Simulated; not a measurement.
## Single-point calculation of InSb

System: InSb (F-43m, 2 atoms in the cell).
Method: DFT r2SCAN, scalar-relativistic, plane waves, PAW, no spin polarisation.

The structure derives from an entry of the Crystallography Open Database. It belongs to a series of runs on one base structure; here: strain +0.030 along x and y, +0.030 along z, atoms carried along. Figures and captions count atoms from 1; the log counts them from 0 in places.

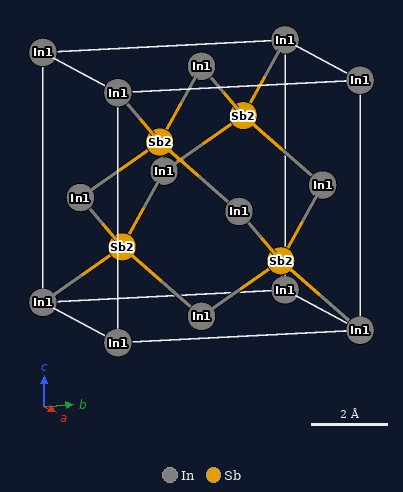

*The structure as given in the input (ball-and-stick view of the cell 4 times as large as that of the calculation, set on its symmetry axes, seen slightly off an axis; atoms are numbered from 1 in the order of the input). An atom can appear more than once, as a periodic image.*

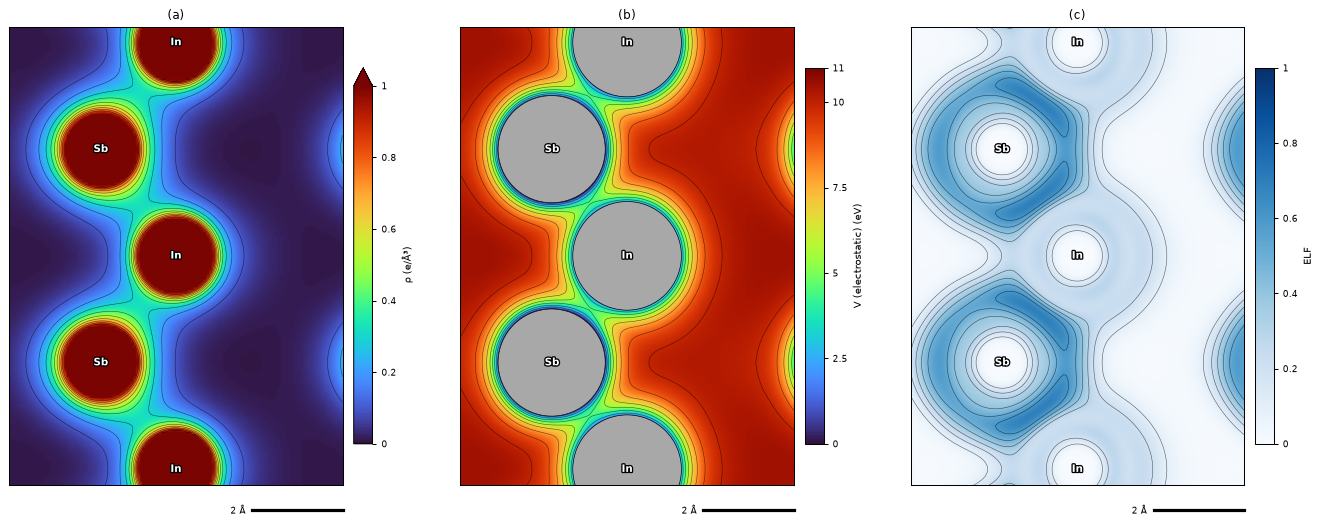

*(a) valence pseudo-density; (b) electrostatic potential energy of an electron; (c) ELF on the (101) plane of the conventional cell. Grey discs, where drawn, cover atomic cores.*

In–Sb (2.89 Å): ρ is about 0.33 e/Å³ halfway; the ELF peaks at about 0.70 between the atoms. Away from the nuclei the density in this plane falls to 0.007 e/Å³ at its lowest. Outside the cores the potential energy rises away from the atoms and is highest about 2.9 Å from the nearest atoms; outside the discs it spans about 10 eV, and its zero is arbitrary. The plotted fields are those of the smooth pseudo-waves, so they aren't physical inside the PAW spheres.

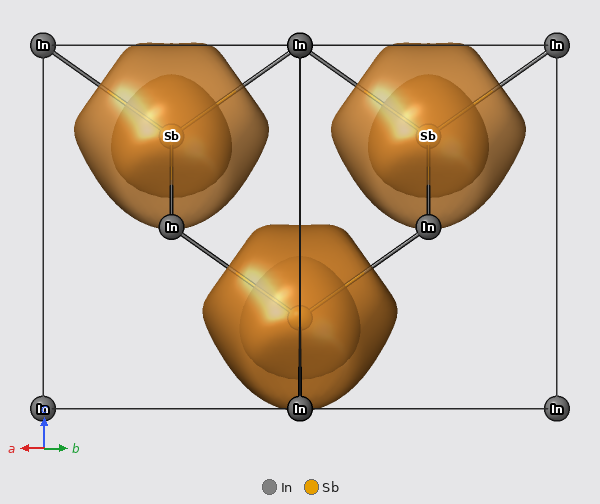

*Isosurface of the electron localisation function at 0.45 (orange), seen along [110]. Only the valence region is drawn (cores and ρ < 0.01 e/Å³ removed). Sticks mark near contacts. The outline is the cell set on symmetry axes.*

Profiles from the grid: In–Sb (2.89 Å): the ELF peaks at about 0.70 between the atoms.

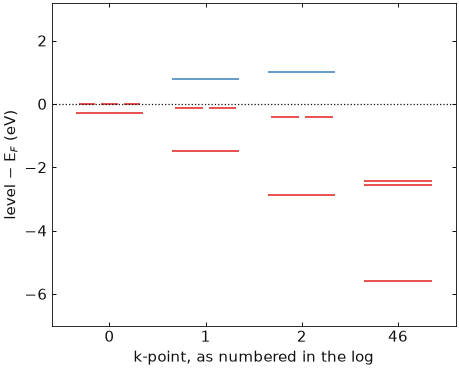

*Kohn–Sham levels near the Fermi level (dotted) at the few k-points that the log prints; levels within 0.02 eV of each other stand side by side.*

The system is metallic on the full mesh.

The input and output of the run follow.

## Input file
```yaml
crystal:
  lattice:
    - [0.0, 3.336273, 3.336273]
    - [3.336273, 0.0, 3.336273]
    - [3.336273, 3.336273, 0.0]
  atoms:
    - { symbol: In, position: [0.0, 0.0, 0.0] }
    - { symbol: Sb, position: [0.75, 0.75, 0.75] }
basis:
  ecutwfc: 500
kpoints:
  mp_grid: { grid: [10, 10, 10] }
hamiltonian:
  xc: r2scan
scf:
  occupations: { method: gaussian, width: 0.03 }
output:
  forces: true
  stress: true
  eigenvalues: true
  write_density: true
  write_potential: true
  elf: true
  volumetric_format: npy
```

Run as:
```bash
dft run input.yaml --threads 1 --pin off --max-ram 2560MiB --backend cpu --events-out ev --progress --plain --runs-dir out
```

## Log
```
Engine: dft, x86_64-unknown-linux-gnu
Pseudopotentials: kind: paw
Pseudopotential: In, paw, valence charge 13, recommended cutoff 500 eV (meta_gga), In.paw
Pseudopotential: Sb, paw, valence charge 15, recommended cutoff 500 eV (meta_gga), Sb.paw
Functional definition: r2SCAN
  parameter k0 = 0.174
  parameter k1 = 0.065
  parameter a1 = 4.9479
  exchange = r2scan_x(k0 = k0, k1 = k1, a1 = a1)
  correlation = r2scan_c
Crystal: 2 atoms, lattice volume = 74.270 Å³
Basis set: ecut = 500 eV, 1917 PW (Γ), exchange–correlation on 144×144×144 points (64 copies of the dense FFT grid, shifted against one another)
Bands: 18, of which v1, the nominal top of the filled ones, is band 14 counted from 1 (13 counted from 0)
Symmetry: 24 space group operations
Space group: F-43m (ITA 216), of the structure as read, at distance tolerance 4.2e-5 Å
k-points: 47 of 1000 (time reversal used)
Non-local potential: In, projectors of the file, l = 0: 2, l = 1: 2, l = 2: 2, l = 3: 2
Non-local potential: Sb, projectors of the file, l = 0: 2, l = 1: 2, l = 2: 2, l = 3: 2
PAW form: soft (Blöchl's): semilocal exchange-correlation on the pseudo side does not see the compensation charge
PAW frozen core: In, regenerated for the run's functional (the file was generated under x = pbe(κ = 0.804, μ = 0.2195149727645171), c = pbe(β = 0.06672455060314922))
PAW frozen core: Sb, regenerated for the run's functional (the file was generated under x = pbe(κ = 0.804, μ = 0.2195149727645171), c = pbe(β = 0.06672455060314922))
PAW one-centre angular grid: In, 590 points (default); XC on 289 of its mesh's 2783 points in the sphere
PAW one-centre angular grid: Sb, 590 points (default); XC on 160 Gauss nodes
Initial density: superposition of atomic densities (neutral atoms: chi_scale 0, normalization atom), corrected by the library's trained network
Initial wavefunctions: pseudopotential atomic-orbital guess
Functional: x = r2scan, c = r2scan; τ floored in thin density (d = 2e-4 eV/Å³)
SCF iter   1: F=—  HF=-12111.411292 eV  |F-HF|=—  |Δ(HF+E_count)|=         —  Δρ=5.84e-3  dr2=1.46e-2  dr2_τ=5.06e-3  ethr=1.77e-3  ⟨swp⟩=6.3  Hψ=4824  notcnv=0
preconditioner: auto → none  [insulator: Δε(μ)=0.628 eV  Ē_g=14.432 eV  σ=0.030 eV  W_gap=0.67  n_scr=14 (ndim 8)  ℏωp=18.3 eV  f_vac=0.134  D(μ)=0.10/eV (n_scr^D=0)  ε∞_Penn≈2.6]
SCF iter   2: F=—  HF=-12111.415384 eV  |F-HF|=—  |Δ(HF+E_count)|=   4.09e-3  Δρ=1.86e-3  dr2=1.76e-3  dr2_τ=6.57e-5  ethr=5.21e-5  ⟨swp⟩=2.9  Hψ=1890  notcnv=0
SCF iter   3: F=—  HF=-12111.415791 eV  |F-HF|=—  |Δ(HF+E_count)|=   4.07e-4  Δρ=8.00e-4  dr2=2.57e-4  dr2_τ=6.63e-6  ethr=6.27e-6  ⟨swp⟩=2.5  Hψ=1171  notcnv=0
SCF iter   4: F=—  HF=-12111.415831 eV  |F-HF|=—  |Δ(HF+E_count)|=   4.05e-5  Δρ=1.16e-4  dr2=6.48e-6  dr2_τ=1.25e-7  ethr=9.17e-7  ⟨swp⟩=2.0  Hψ=1213  notcnv=0
SCF iter   5: F=—  HF=-12111.415832 eV  |F-HF|=—  |Δ(HF+E_count)|=   3.87e-7  Δρ=2.12e-5  dr2=2.75e-7  dr2_τ=8.88e-9  ethr=2.31e-8  ⟨swp⟩=2.2  Hψ=1484  notcnv=0
SCF iter   6: F=-12111.415832 eV  HF=-12111.415832 eV  |F-HF|=4.54e-9  |Δ(HF+E_count)|=   6.81e-8  Δρ=4.62e-6  dr2=8.52e-9  dr2_τ=4.67e-10  ethr=3.57e-10  ⟨swp⟩=11.1  Hψ=6425  notcnv=0
SCF 1 converged in 6 iterations: F = -12111.415832 eV  dr2 = 8.52e-9
  greatest PAW one-centre occupation: 0.993 electrons in one spin orbital (limit 2), on the Sb atom at site 1 (counted from 0), in its partial waves of l = 2
SCF converged after 6 iterations
Free energy (F): -12111.415832 eV
Harris-Foulkes:  -12111.415832 eV  (|F-HF|=4.54e-9)
Internal energy: -12111.415786 eV  (E = F + TS)
E sigma→0 (E₀):  -12111.415809 eV
Entropy (-TS):   -0.000046 eV (-0.023 meV/atom)
Fermi energy:    6.119076 eV
--- Per-component energies (eV) ---
  E_band       = -304.720190
  E_kinetic    = 447.508532
  E_local      = -3312.670899  (includes V_loc(G=0)·N_el)
  E_nonlocal   = 731.181250
  E_hartree    = 1422.148193
  E_xc         = -326.953772
  E_vxc        = -207.718065  (∫ρ·V_xc dr)
  E_paw        = -8787.447686  (= ΣΔE_a)
  E_vpaw       = -821.673772  (= ΣTr[D̂ρ^β])
  E_aug_tail   = 0.000007  (compensation charges beyond the density's cutoff)
  E_vtau       = 14.353135  (kinetic-family band-sum trace: ∫τ·v_τ [+ j·A + Jᵃ·Aᵃ] dr)
  E_ewald      = -2286.652994
  E_core_change = 1.471583  (= ΣΔE_core)
  E_smearing   = -0.000046  (= −TS)
  E_closure    = 0.000000  (closes the sum)
  Σ components = -12111.415832   (vs F -12111.415832, Δ=0.00e0)
--- Forces (eV/Å), atoms counted from 1 ---
  atom   1  In    -0.00000000    -0.00000000     0.00000000
  atom   2  Sb     0.00000000     0.00000000    -0.00000000
  max |Σ_I F_I| component: 5.55e-17 eV/Å
--- Stress (GPa, compression-positive) ---
       -2.021255       0.000000      -0.000000
       -0.000000      -2.021255       0.000000
       -0.000000       0.000000      -2.021255
  P = ⅓ Tr σ = -2.0213 GPa (-20.213 kbar)
--- Band table (eV; the first three rows and the last of 47) ---
  k-point 0: bands = ["-23.0378", "-23.0378", "-23.0378", "-23.0224", "-23.0224", "-8.8601", "-8.8601", "-8.8601", "-8.7895", "-8.7895", "-4.4575", "5.8207", "6.1099", "6.1099", "6.1099", "9.3444", "9.3444", "9.3444"]
  k-point 1: bands = ["-23.0378", "-23.0378", "-23.0378", "-23.0224", "-23.0224", "-8.8635", "-8.8585", "-8.8585", "-8.7896", "-8.7896", "-4.3731", "4.6209", "5.9879", "5.9879", "6.9238", "9.5190", "9.5229", "9.5229"]
  k-point 2: bands = ["-23.0378", "-23.0376", "-23.0376", "-23.0223", "-23.0223", "-8.8723", "-8.8542", "-8.8542", "-8.7898", "-8.7898", "-4.1308", "3.2492", "5.7181", "5.7181", "7.1371", "9.8912", "9.8912", "10.3390"]
  k-point 46: bands = ["-23.0380", "-23.0371", "-23.0361", "-23.0224", "-23.0215", "-8.9131", "-8.8345", "-8.8269", "-8.7972", "-8.7874", "-2.6668", "0.5152", "3.5531", "3.6829", "9.3074", "9.6251", "11.3629", "11.7610"]
```

## Key numbers

| quantity | value |
| --- | --- |
| outcome | converged |
| space group (tolerance 0.01 Å) | F-43m (216) |
| electrons treated | 28 |
| free energy | −12111.4158 eV |
| Fermi energy | 6.119 eV |
| gap on the k-point mesh | none (metallic) |
| pressure | −2.02 GPa |
| largest force (length of the vector) | under 0.001 eV/Å |
| hardware | 1 thread of Intel Xeon @ 2.50GHz (Skylake/Cascade Lake), 189 GiB of memory available, shared host |
| wall time | 28 s |
| peak memory | 0.61 GiB |
